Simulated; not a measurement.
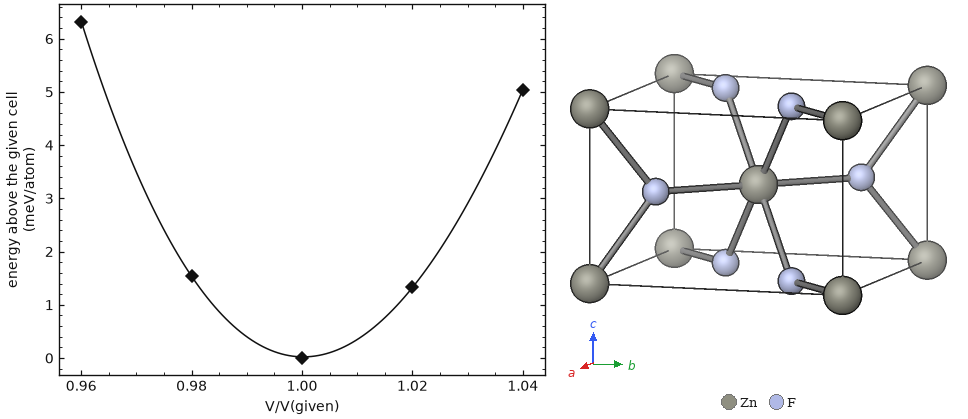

The picture above shows the energy above the given cell against V/V(given) for ZnF₂, space group P4_2/mnm (No. 136). The conventional cell is drawn beside the plot.

Starting cell:
```yaml
crystal:
  lattice:
    - [4.79999, 0.00000, 0.00000]
    - [0.00000, 4.79999, 0.00000]
    - [0.00000, 0.00000, 3.17561]
  atoms:
    - { symbol: Zn, position: [0.00000, 0.00000, 0.00000] }
    - { symbol: Zn, position: [0.50000, 0.50000, 0.50000] }
    - { symbol: F, position: [0.30438, 0.30438, 0.00000] }
    - { symbol: F, position: [0.19562, 0.80438, 0.50000] }
    - { symbol: F, position: [0.69562, 0.69562, 0.00000] }
    - { symbol: F, position: [0.80438, 0.19562, 0.50000] }
```

Method: plane-wave density functional theory, PAW datasets, Gaussian smearing 0.05 eV: equation of state, the given cell scaled in volume with shape and atoms relaxed at each volume (as far as symmetry leaves them free); third-order Birch-Murnaghan fit. Level: PBE, no spin polarisation.

PAW set soft_2; wave cutoff 420 eV; k mesh 6×6×10.

V(given) is 12.19 Å³/atom.

This calculation gives: equilibrium volume 12.20 Å³/atom and bulk modulus 92.2 GPa.

Now Zn is replaced by Mg on all its sites, which gives MgF₂ in the same structure. How do these quantities change?

The equilibrium volume falls from 12.20 to 11.38 Å³/atom (−6.7 %) and the bulk modulus hardly changes (92.2 and 90.9 GPa).

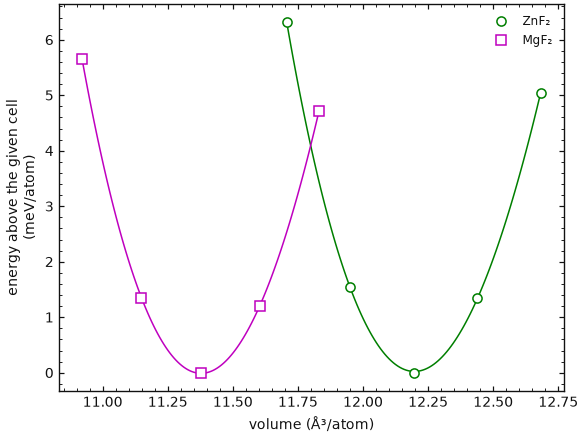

The two results together.

V0 and the bulk modulus come from third-order Birch–Murnaghan fits.

Wall-clock times with 6 atoms in the input, where recorded: PBE fixed-volume relaxation (8 runs), 4.8 to 7.8 s each; PBE single point (2 runs), 12 to 17 s each. They ran on 4 threads of Arm Neoverse V2. Launch command: `dft run input.yaml --threads 4 --pin off --max-ram 7168MiB --backend cpu --events-out ev --progress --plain --runs-dir out`. The times give a sense of scale, and aren't a controlled comparison. The hosts were shared with other jobs. The program was a development build.
